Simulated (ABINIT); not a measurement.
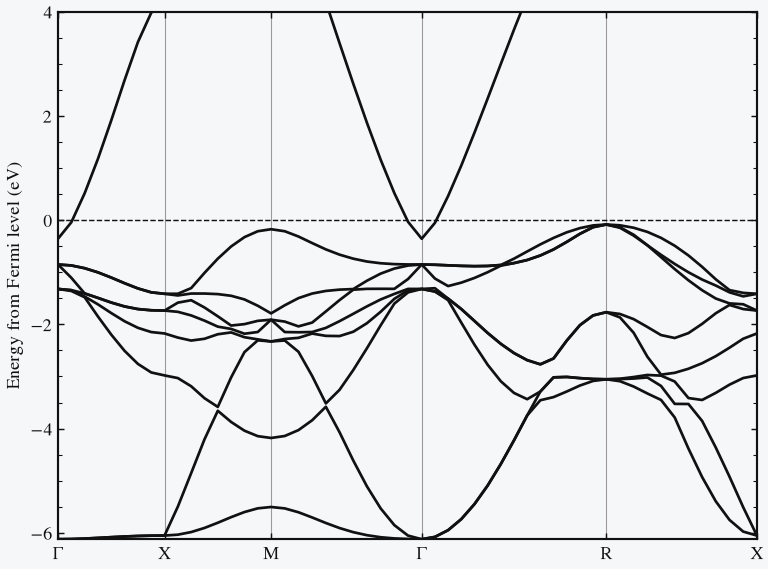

What does this figure show?

Band structure of cubic perovskite-type SrGeO3, space group Pm-3m (No. 221), 5 atoms in the cell (cubic a = 3.857 Å). Computed with ABINIT: PBEsol, PseudoDojo NC SR PBEsol v0.4.1 standard, no spin polarisation, no spin-orbit coupling, 7×7×7 k mesh, 1143 eV cutoff, Fermi-Dirac smearing of 0.05 eV. Energies are counted from the Fermi level.

A metal: 1 band crosses the Fermi level along this path. The first band beyond the electron count dips to 0.36 eV below the Fermi level at Γ, under the top of the band before it at R: an overlap of 0.27 eV. The holes that balance these electrons are too few to show here, so the Fermi level is uncertain on this mesh.

The bands overlap only a little at an even electron count, and semilocal functionals can close small gaps, so the real material need not be a metal. The cell is at −7 GPa in this functional. The cell comes from a database of computed structures, and whether it is the stable form of this composition wasn't checked. Bands are joined in order of energy, so crossings between the computed points show as kinks or gaps.

Time and hardware: the PBEsol band structure behind this (5 atoms in its input) took 41 s of wall time on 4 MPI ranks of AMD EPYC 9R45 (Zen 5). Launch command: `mpirun --bind-to none -np 4 abinit run.abi > log 2>&1`. The host was shared with other jobs, which can slow a run.
